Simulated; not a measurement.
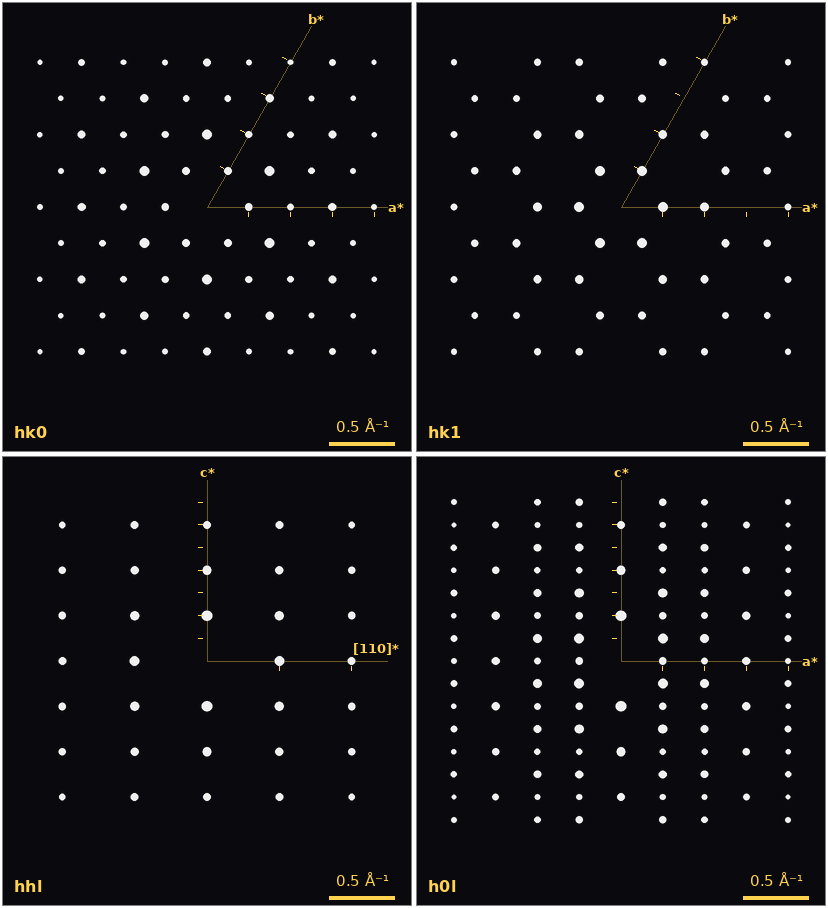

Four undistorted layers of reciprocal space, calculated for a single crystal (X-rays, kinematic |F|², B = 0.5 Å²). Tick marks count the reciprocal lattice steps of the conventional cell along each axis.

The compound is Gd. Structure: the geometry relaxed with the program, DFT, PBEsol, plane waves (420 eV) with PAW, scalar-relativistic.

What cell do the layers give?

Answer. a* = 0.326, b* = 0.326, c* = 0.177 Å⁻¹, γ* = 60°; the cell is hexagonal with a = 3.54 Å, c = 5.65 Å (hexagonal axes).

Which reflection conditions do the layers show?

Answer. Reflections are present only under these conditions. hkl: no condition; hk0: no condition; h0l: no condition; hhl: l = 2n; 00l: l = 2n. The lattice is primitive (P). Further gaps, such as 0 3 1, 3 0 1, 3 0 3, come from atoms on special positions, not from the group's general conditions.

Which space groups fit?

Answer. The intensities have Laue symmetry 6/mmm (the hk0 layer shows 6mm, hk1 shows 6mm). With these conditions the candidates are P6_3mc (No. 186), P-62c (No. 190), P6_3/mmc (No. 194). Diffraction geometry alone does not choose among them; the structure has P6_3/mmc.

The PBEsol relaxation behind this (2 atoms in its input) took 51 s of wall time on 4 threads (processor not recorded). The program was a development build.
